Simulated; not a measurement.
## Geometry relaxation of Zn$_{3}$H$_{5}$O$_{6}$ (part 1 of 3)

Zn$_{3}$H$_{5}$O$_{6}$ (defect cell, 14 atoms in the cell), computed with DFT PBE+D3(BJ), scalar-relativistic, plane waves, PAW, no spin polarisation.

The structure derives from a Materials Project entry. It belongs to a series of runs on one base structure; here: H vacancy, atoms relaxed. Figures and captions count atoms from 1; the log counts them from 0 in places.

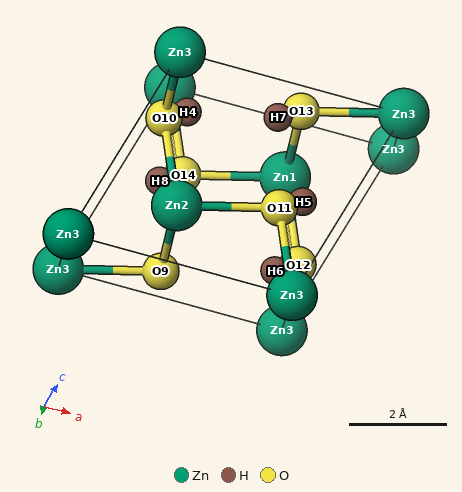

Figure 1. The input geometry (ball-and-stick view of the cell of the calculation, seen at an oblique angle; atoms are numbered from 1 in the order of the input).

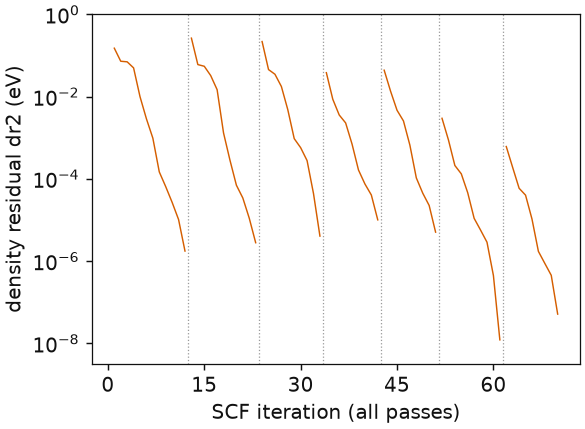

Figure 2. Convergence of the self-consistent field: density residual dr2 against the SCF iteration. The dotted lines part the SCF passes of the relaxation: geometry steps, rejected trials and re-solves on a re-selected basis. The 7 passes take 9 to 12 iterations each, 70 in all.

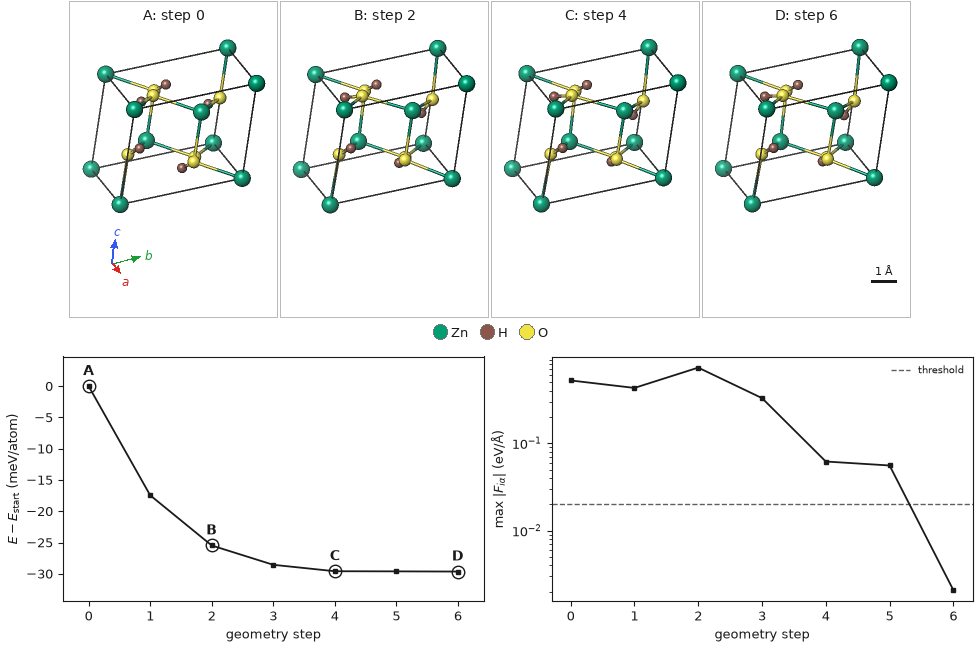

Figure 3. Frames of the relaxation (ball-and-stick view of the cell of the calculation, seen slightly off an axis) above the curves, on which the letters mark them (the first geometry is step 0 here and step 1 in the log).

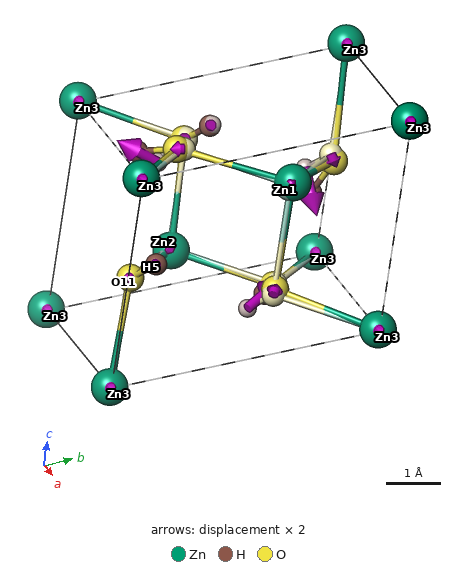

Figure 4. Start (faint) and end (solid) with the displacements as pink arrows, magnified 2 times (ball-and-stick view of the cell of the calculation, seen slightly off an axis). Over 6 geometry steps the energy falls by 29.6 meV per atom. The largest force component goes from 0.52 to 0.0021 eV/Å. The largest moves, 0.49 Å, are those of H6, H7 and H8. By element the largest moves are H 0.49 Å, O 0.14 Å, Zn 0.07 Å. The lattice vectors keep their values. Distances before and after: Zn1–O13 2.127 → 2.284 Å, Zn1–O9 2.127 → 2.033 Å, Zn1–O12 2.127 → 2.095 Å, Zn1–O14 2.127 → 2.114 Å. Among the angles that change: Zn3–O14–H8 119.1° → 140.2°, Zn1–O14–H8 119.1° → 110.0°, O10–Zn3–O12 180.0° → 172.4°. (Atoms are counted from 1 in the order of the input.)

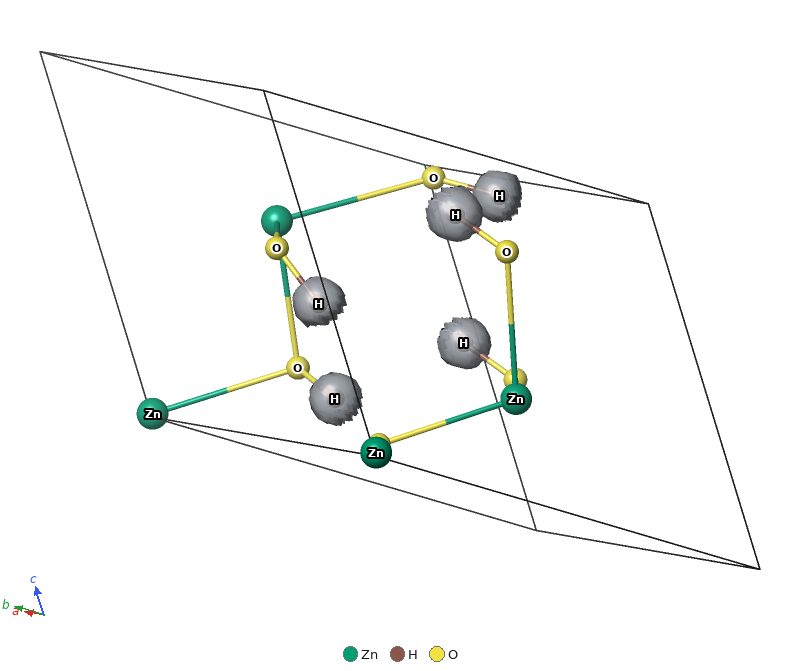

Figure 5. Isosurface of the ELF at 0.9 (grey), seen at an oblique angle. Only the valence region is drawn (cores and ρ < 0.01 e/Å³ removed). Sticks mark near contacts. The outline is the calculation cell. Values along the shortest contacts: O–H (0.98 Å): the ELF climbs to about 1 towards the hydrogen, as it does in any bond to H (a covalent bond by its length). Zn–O (2.03 Å): the ELF is about 0.25 at the midpoint (no shared pair; the contact is polar). The fields are those of the smooth PAW valence density.

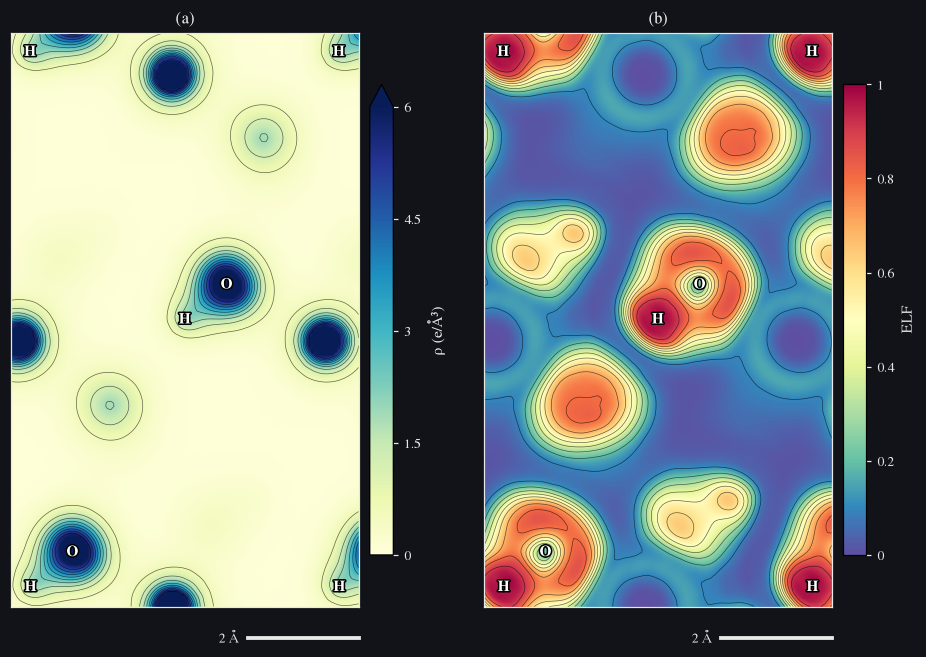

Figure 6. (a) valence charge density (pseudo); (b) ELF on the (001) plane of the calculation cell. The section cuts through H and O sites. O–H (0.98 Å): ρ at the midpoint is about 3.7 e/Å³; the ELF climbs to about 1 towards the hydrogen (a covalent bond by its length). Away from the nuclei the density in this plane falls to 0.02 e/Å³ at its lowest.

The input and output of the run follow.

### Input
```yaml
crystal:
  lattice:
    - [-1.6096300952, 2.7879611063, -4.5472487351]
    - [3.2192601904, 0.0, -4.5472487351]
    - [-1.6096300952, -2.7879611063, -4.5472487351]
  atoms:
    - { symbol: Zn, position: [0.6666666667, 0.6666666667, 0.6666666667] }
    - { symbol: Zn, position: [0.3333333333, 0.3333333333, 0.3333333333] }
    - { symbol: Zn, position: [0.0, 0.0, 0.0] }
    - { symbol: H, position: [0.1471137917, 0.4804471251, 0.8137804584] }
    - { symbol: H, position: [0.8137804584, 0.1471137917, 0.4804471251] }
    - { symbol: H, position: [0.8528862083, 0.5195528749, 0.1862195416] }
    - { symbol: H, position: [0.5195528749, 0.1862195416, 0.8528862083] }
    - { symbol: H, position: [0.1862195416, 0.8528862083, 0.5195528749] }
    - { symbol: O, position: [0.4091543929, 0.7424877263, 0.0758210596] }
    - { symbol: O, position: [0.0758210596, 0.4091543929, 0.7424877263] }
    - { symbol: O, position: [0.7424877263, 0.0758210596, 0.4091543929] }
    - { symbol: O, position: [0.9241789404, 0.5908456071, 0.2575122737] }
    - { symbol: O, position: [0.5908456071, 0.2575122737, 0.9241789404] }
    - { symbol: O, position: [0.2575122737, 0.9241789404, 0.5908456071] }
basis:
  ecutwfc: 420
kpoints:
  mp_grid: { grid: [6, 6, 6] }
hamiltonian:
  xc: pbe
  dispersion: d3bj
scf:
  occupations: { method: gaussian, width: 0.05 }
output:
  forces: true
  stress: true
  eigenvalues: true
  write_density: true
  write_potential: true
  elf: true
  volumetric_format: npy
relax:
  adjacent_minimum: "off"
  f_tol: 0.02
  max_steps: 50
```

Command:
```bash
dft run input.yaml --threads 4 --pin off --max-ram 9216MiB --backend cpu --events-out ev --progress --plain --runs-dir out
```

### Output
```
Warning: output.stress: scf.convergence.dr2_threshold = 1e-7 eV (the SCF's general default) is looser than the 1.4e-9 eV advised for a printed stress (1e-10 eV for each atom of the cell: 14). What an SCF threshold leaves in a stress goes as its square root, and in the free energy as the threshold itself, and one threshold admits the most on a small cell: of the crystals measured, under no hybrid functional and no lock of the moments, on runs that ended without the residual-converged pass, on stresses that held no estimate of that error, the worst erred by over 100 MPa in a component at 1e-7 eV an atom and by under 5 at 1e-10. Every solve of this run answers to scf.convergence.dr2_threshold, and the tensor of one is reported: a single SCF on the reported geometry and on this run's grids (its basis.xc_grid and basis.ecutrho_ratio typed), with scf.convergence.dr2_threshold at 1.4e-9 eV or tighter, prints it and tightens no other solve. Else set scf.convergence.dr2_threshold to 1.4e-9 eV or tighter. The threshold is an SCF's pass mark: one that does not reach it within its budget of iterations ends unconverged, or closes short of it on a stop that the run arms, and scf.convergence.dr2_threshold's page says what that costs each kind of run
Engine: dft, aarch64-unknown-linux-gnu
Pseudopotentials: kind: paw
Pseudopotential: Zn, paw, valence charge 12, recommended cutoff 420 eV (normal), Zn.paw
Pseudopotential: H, paw, valence charge 1, recommended cutoff 420 eV (normal), H.paw
Pseudopotential: O, paw, valence charge 6, recommended cutoff 420 eV (normal), O.paw
Functional definition: PBE
  parameter kappa = 0.804
  parameter beta = 0.06672455060314922
  exchange = pbe_x(kappa = kappa, mu = beta*pi^2/3)
  correlation = pbe_c(beta = beta)
Crystal: 14 atoms, lattice volume = 122.437 Å³
Basis set: ecut = 420 eV, 2421 PW (Γ), exchange–correlation on 80×80×80 points (8 copies of the dense FFT grid, shifted against one another)
Bands: 53, of which v1, the nominal top of the filled ones, is band 39 counted from 1 (38 counted from 0)
Symmetry: 3 space group operations
Space group: R3 (ITA 146), of the structure as read, at distance tolerance 5.0e-5 Å
k-points: 40 of 216 (time reversal used)
Non-local potential: Zn, projectors of the file, l = 0: 2, l = 1: 2, l = 2: 3, l = 3: 1
Non-local potential: H, projectors of the file, l = 0: 2, l = 1: 1
Non-local potential: O, projectors of the file, l = 0: 2, l = 1: 2, l = 2: 1
PAW form: soft (Blöchl's): semilocal exchange-correlation on the pseudo side does not see the compensation charge
PAW one-centre angular grid: Zn, 590 points (default); XC on 64 Gauss nodes
PAW one-centre angular grid: H, 110 points (default); XC on 64 Gauss nodes
PAW one-centre angular grid: O, 110 points (default); XC on 64 Gauss nodes
Initial density: superposition of atomic densities (neutral atoms: chi_scale 0, normalization atom), corrected by the library's trained network
Initial wavefunctions: pseudopotential atomic-orbital guess
Functional: x = pbe(κ = 0.804, μ = 0.2195149727645171), c = pbe(β = 0.06672455060314922)
SCF iter   1: F=—  HF=-13441.976278 eV  |F-HF|=—  |Δ(HF+E_count)|=         —  Δρ=1.17e-2  dr2=1.51e-1  ethr=1.77e-3  ⟨swp⟩=6.0  Hψ=8895  notcnv=0  defer=35
preconditioner: auto → LDOS  [metal: Δε(μ)=0.018 eV  Ē_g=14.994 eV  σ=0.050 eV  W_gap=0.20  n_scr=26 (ndim 8)  ℏωp=29.4 eV  f_vac=0.040  D(μ)=13.65/eV (n_scr^D=168)  β→1.0]
SCF iter   2: F=—  HF=-13441.969430 eV  |F-HF|=—  |Δ(HF+E_count)|=   6.85e-3  Δρ=1.01e-2  dr2=7.27e-2  ethr=1.96e-4  ⟨swp⟩=2.0  Hψ=2705  notcnv=0  defer=329
SCF iter   3: F=—  HF=-13441.963729 eV  |F-HF|=—  |Δ(HF+E_count)|=   5.70e-3  Δρ=6.20e-3  dr2=7.04e-2  ethr=9.44e-5  ⟨swp⟩=1.0  Hψ=1791  notcnv=0  defer=329
SCF iter   4: F=—  HF=-13441.961559 eV  |F-HF|=—  |Δ(HF+E_count)|=   2.17e-3  Δρ=5.27e-3  dr2=5.01e-2  ethr=9.15e-5  ⟨swp⟩=1.0  Hψ=1791  notcnv=0  defer=329
SCF iter   5: F=—  HF=-13441.957184 eV  |F-HF|=—  |Δ(HF+E_count)|=   4.37e-3  Δρ=2.58e-3  dr2=1.00e-2  ethr=6.51e-5  ⟨swp⟩=1.0  Hψ=1791  notcnv=0  defer=329
SCF iter   6: F=—  HF=-13441.956611 eV  |F-HF|=—  |Δ(HF+E_count)|=   5.73e-4  Δρ=1.43e-3  dr2=2.89e-3  ethr=1.30e-5  ⟨swp⟩=1.9  Hψ=2043  notcnv=0  defer=329
SCF iter   7: F=—  HF=-13441.956303 eV  |F-HF|=—  |Δ(HF+E_count)|=   3.09e-4  Δρ=8.53e-4  dr2=9.78e-4  ethr=3.75e-6  ⟨swp⟩=1.9  Hψ=2367  notcnv=0  defer=329
SCF iter   8: F=—  HF=-13441.956146 eV  |F-HF|=—  |Δ(HF+E_count)|=   1.57e-4  Δρ=3.72e-4  dr2=1.48e-4  ethr=1.27e-6  ⟨swp⟩=2.4  Hψ=3008  notcnv=0  defer=329
SCF iter   9: F=—  HF=-13441.956136 eV  |F-HF|=—  |Δ(HF+E_count)|=   1.04e-5  Δρ=2.33e-4  dr2=6.49e-5  ethr=1.92e-7  ⟨swp⟩=2.5  Hψ=3080  notcnv=0  defer=329
SCF iter  10: F=—  HF=-13441.956127 eV  |F-HF|=—  |Δ(HF+E_count)|=   9.13e-6  Δρ=1.45e-4  dr2=2.69e-5  ethr=8.42e-8  ⟨swp⟩=2.0  Hψ=3085  notcnv=0  defer=329
SCF iter  11: F=—  HF=-13441.956123 eV  |F-HF|=—  |Δ(HF+E_count)|=   3.89e-6  Δρ=1.01e-4  dr2=1.03e-5  ethr=3.49e-8  ⟨swp⟩=2.0  Hψ=3109  notcnv=0  defer=329
SCF iter  12: F=-13441.956120 eV  HF=-13441.956121 eV  |F-HF|=1.22e-6  |Δ(HF+E_count)|=   1.58e-6  Δρ=5.11e-5  dr2=1.76e-6  ethr=1.30e-8  ⟨swp⟩=17.0  Hψ=19907  notcnv=0
SCF 1 converged in 12 iterations: F = -13441.956120 eV  dr2 = 1.76e-6
  Residual-converged pass: ⟨swp⟩=1.0  Hψ=2280  notcnv=0  max |occ|·‖R‖ = 7.0e-9 eV (tolerance 1.0e-8 eV)  dr2=1.76e-6  dr2_onsite=1.18e-7  max |Δocc| = 1.1e-10
  greatest PAW one-centre occupation: 0.991 electrons in one spin orbital (limit 2), on the Zn atom at site 1 (counted from 0), in its partial waves of l = 2
relax step   1: F+E_penalty+E_count = -13441.95611998 eV  Δ(F+E_penalty+E_count) = +0.000e0 eV  max|allowed force component| = 5.238e-1 eV/Å  Δτ_max = 0.0000 Å  (12 SCF iters, dr2 threshold 1.00e-5 eV, accepted)
Initial density: handed on by an earlier stage of this run
Initial wavefunctions: those handed on with the density
iter 1 solved again at ethr=3.41e-4 eV; its pass at ethr=3.10e-3 eV (dr2=2.63e-1 eV) is discarded
```

Run time: the PBE+D3(BJ) relaxation behind this (14 atoms in its input) took 82 s of wall time on 4 threads of Arm Neoverse V1, with a peak memory of 0.57 GiB. The host was shared, so the time is rough. The program was a development build.
